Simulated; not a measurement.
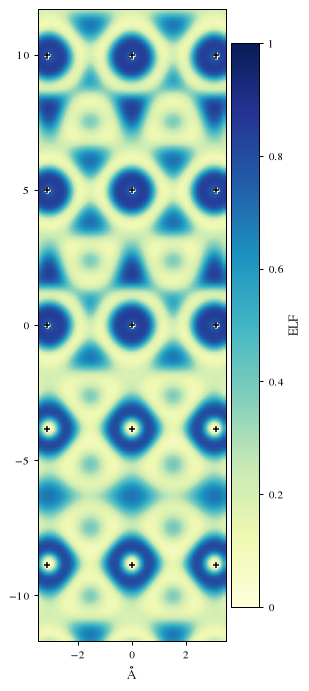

The ELF on a plane through atoms (crosses mark nuclei in the plane).

These are results of an electronic-structure code, DFT PBE, scalar-relativistic, plane waves, PAW, not measurements.

Candidates:
A. Hf3N2, a = 3.12 Å, b = 3.12 Å, c = 22.68 Å, α = 90.00°, β = 90.00°, γ = 120.00°. Space group R-3m; a structure from a database of computed crystals, not necessarily the ambient phase; changed on purpose from its base cell (volume × 0.91, shape and atoms relaxed); computed pressure about 24 GPa in this cell.
B. SnO2, a = 6.83 Å, b = 6.83 Å, c = 8.08 Å, α = 115.00°, β = 115.00°, γ = 90.00°. Space group P4₂/mnm; a structure from a database of computed crystals, not necessarily the ambient phase.

Which candidate gave the map?

Candidate A: Hf3N2 on the (100) plane of the conventional cell, which holds Hf and N. Hf–Hf (3.12 Å): the ELF is about 0.20 at the midpoint: no localised pair shows between them.

Timing: of two timed runs behind this (inputs of 5 to 24 atoms), the shorter took 4.1 s of wall time and the longer 1.9 min, on 1 to 4 threads of Intel Xeon 6975P-C (Granite Rapids) or Intel Xeon Platinum 8488C (Sapphire Rapids). The hosts were shared, and the program was a development build.
